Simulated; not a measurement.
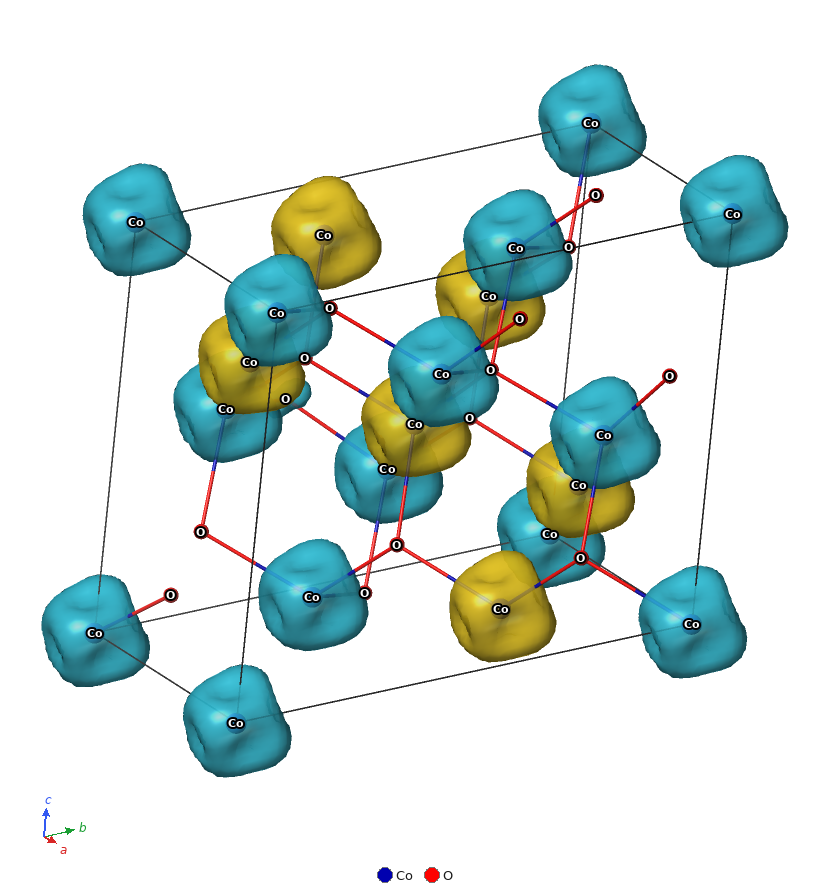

Figure. Co₁₃O₁₄ (cell with a defect). Isosurfaces of the spin density at +0.2 (yellow) and −0.2 e/Å³ (cyan), seen slightly off an axis. Sticks mark near contacts.

Hubbard U of 3.32 eV on Co d only; spin-polarised.

The calculation used an electronic-structure code, DFT PBE+U, scalar-relativistic, plane waves, PAW.

Core electrons are frozen (PAW), and the valence fields are smoothed inside the atomic spheres.

Describe the spin distribution.

The largest spin moments sit on Co: +2.3 μB (×6) and −2.4 μB (×7) in one cell of 27 atoms, with smaller moments on other sites: O (up to −0.14 μB). The cell of the calculation (27 atoms) carries 3.5 μB of net spin moment.

Timing: the PBE+U relaxation behind this (27 atoms in its input) took 18 min of wall time on 4 threads of Arm Neoverse N1, with a peak memory of 2.7 GiB. The host was shared, and the program was a development build.
